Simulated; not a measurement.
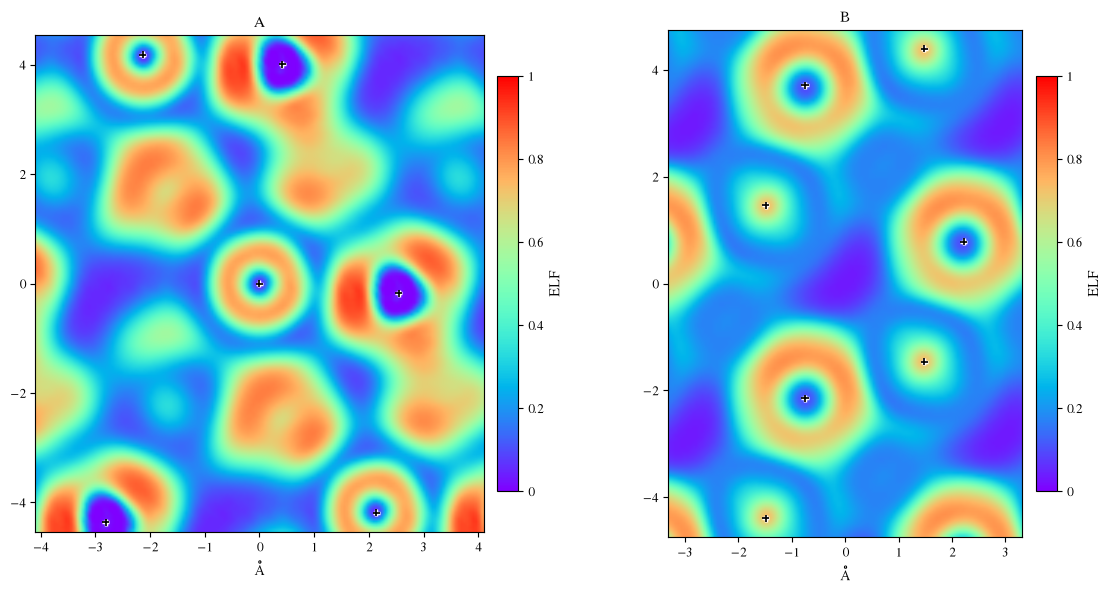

The ELF of 2 systems, each on a plane through atoms (crosses mark nuclei in the plane).

All numbers below come from an electronic-structure code, DFT PBEsol, scalar-relativistic, plane waves, PAW.

System 1: NbP$_{2}$, the (110) plane of the conventional cell. Space group C2/m; a cell that goes back to a database of computed crystals (as listed there, or changed since), not necessarily the ambient phase.

```yaml
crystal:
  lattice:
    - [8.81809, 0.00000, 0.01820]
    - [0.00000, 3.24038, 0.00000]
    - [-3.63971, 0.00000, 6.55182]
  atoms:
    - { symbol: Nb, position: [0.34074, 0.50000, 0.79995] }
    - { symbol: Nb, position: [0.84074, 0.00000, 0.79995] }
    - { symbol: Nb, position: [0.15926, 0.00000, 0.20005] }
    - { symbol: Nb, position: [0.65926, 0.50000, 0.20005] }
    - { symbol: P, position: [0.09721, 0.50000, 0.89865] }
    - { symbol: P, position: [0.59721, 0.00000, 0.89865] }
    - { symbol: P, position: [0.40279, 0.00000, 0.10135] }
    - { symbol: P, position: [0.90279, 0.50000, 0.10135] }
    - { symbol: P, position: [0.13438, 0.00000, 0.52592] }
    - { symbol: P, position: [0.63438, 0.50000, 0.52592] }
    - { symbol: P, position: [0.36562, 0.50000, 0.47408] }
    - { symbol: P, position: [0.86562, 0.00000, 0.47408] }
```

System 2: Ni$_{3}$Se$_{2}$, the (101) plane of the conventional cell. Space group R32; computed without spin polarisation.

```
Ni Se
1.0
     5.93629    0.00000    0.00000
    -2.96815    5.14098    0.00000
     0.00000    0.00000    7.12349
Ni Se
9 6
Direct
  0.00000 0.24726 0.00000
  0.66667 0.58060 0.33333
  0.33333 0.91393 0.66667
  0.75274 0.75274 0.00000
  0.41940 0.08607 0.33333
  0.08607 0.41940 0.66667
  0.24726 0.00000 0.00000
  0.91393 0.33333 0.33333
  0.58060 0.66667 0.66667
  0.00000 0.00000 0.26008
  0.66667 0.33333 0.59341
  0.33333 0.66667 0.92674
  0.66667 0.33333 0.07326
  0.33333 0.66667 0.40659
  0.00000 0.00000 0.73992
```

### Which map belongs to which system?

Panel A is system 1, NbP$_{2}$: the plane holds Nb and P. Nb–P (2.56 Å): the ELF peaks at about 0.95 in the valence shell of P, 0.7 Å from its nucleus, and is about 0.50 at the midpoint. Panel B is system 2, Ni$_{3}$Se$_{2}$: the plane holds Ni and Se. Ni–Se (2.36 Å): the ELF is about 0.45 at the midpoint.

Timing: of two timed runs behind this (PBEsol cell relaxation; inputs of 5 to 6 atoms), the shorter needed 90 s of wall time and the longer 11 min, on one thread of AMD EPYC 9R45 (Zen 5) or Arm Neoverse V1. Launch command: `dft run input.yaml --threads 1 --pin off --max-ram 2560MiB --backend cpu --events-out ev --progress --plain --runs-dir out`. The hosts were shared with other jobs. The program was a development build.
